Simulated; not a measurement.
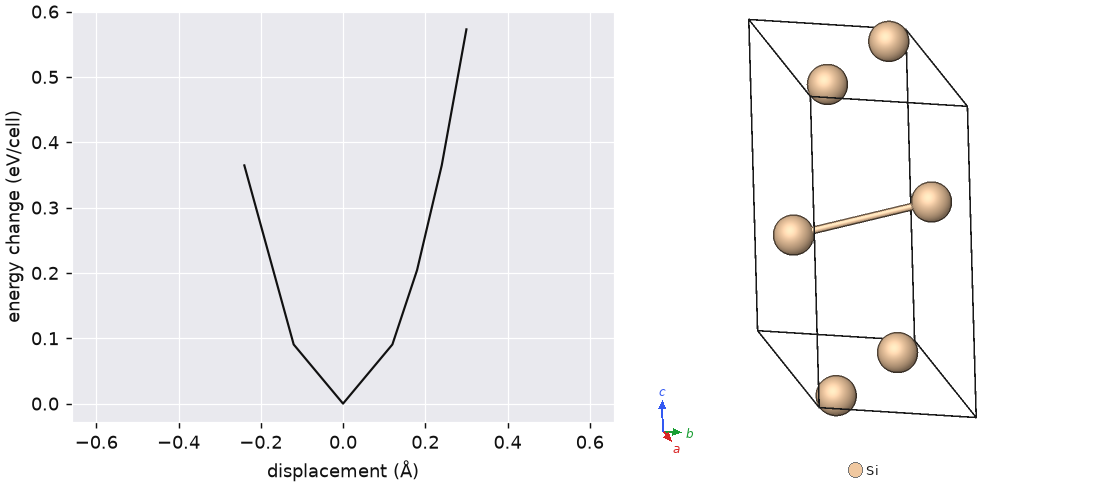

Plotted: energy change against displacement for Si, space group I4/mmm (No. 139). The cell is drawn beside the plot.

The given structure:
```yaml
crystal:
  lattice:
    - [-3.34576, 3.34576, 1.93051]
    - [3.34576, -3.34576, 1.93051]
    - [3.34576, 3.34576, -1.93051]
  atoms:
    - { symbol: Si, position: [0.17861, 0.17861, 0.35722] }
    - { symbol: Si, position: [0.82139, 0.82139, 0.64278] }
    - { symbol: Si, position: [0.17861, 0.82139, 0.00000] }
    - { symbol: Si, position: [0.82139, 0.17861, 0.00000] }
```

Calculation: one atom of a crystal moved along a line, all else fixed, by plane-wave density functional theory with PAW datasets, free energies less that of the undisturbed cell; scalar-relativistic. Level: PBE, no spin polarisation.

```
       setting                              value
   wave cutoff                             420 eV
        k mesh                           10×10×10
   occupations                           Gaussian
smearing width                            0.05 eV
       k shift             (0, 0, 0) (mesh steps)
         start                            relaxed
    moved atom                                  1
     direction  (0, 0, 1) (Cartesian unit vector)
```

The points at displacement −0.48, −0.24, 0.12, 0.36 and 0.6 follow from computed ones by symmetry.

The points at displacement −0.60 Å, −0.48 Å, −0.36 Å, 0.36 Å, 0.42 Å, 0.48 Å, 0.54 Å and 0.60 Å are left out of the plot. What values does the calculation give there?

```csv
displacement (Å),energy change (eV/cell)
-0.60,2.40
-0.48,1.50
-0.36,0.83
0.36,0.83
0.42,1.14
0.48,1.50
0.54,1.92
0.60,2.40
```

Keep in mind: gap closes along the scan on a mesh chosen for the insulator.

Timing: 10 of the runs behind this (PBE single point; inputs of 4 atoms) needed 6.5 to 30 s of wall time each (median 27 s), on one thread of Intel Xeon Platinum 8375C (Ice Lake). Launch command: `dft run input.yaml --threads 1 --pin off --max-ram 2560MiB --backend cpu --events-out ev --progress --plain --runs-dir out`. The hosts were shared, so the times are rough. The program was a development build.
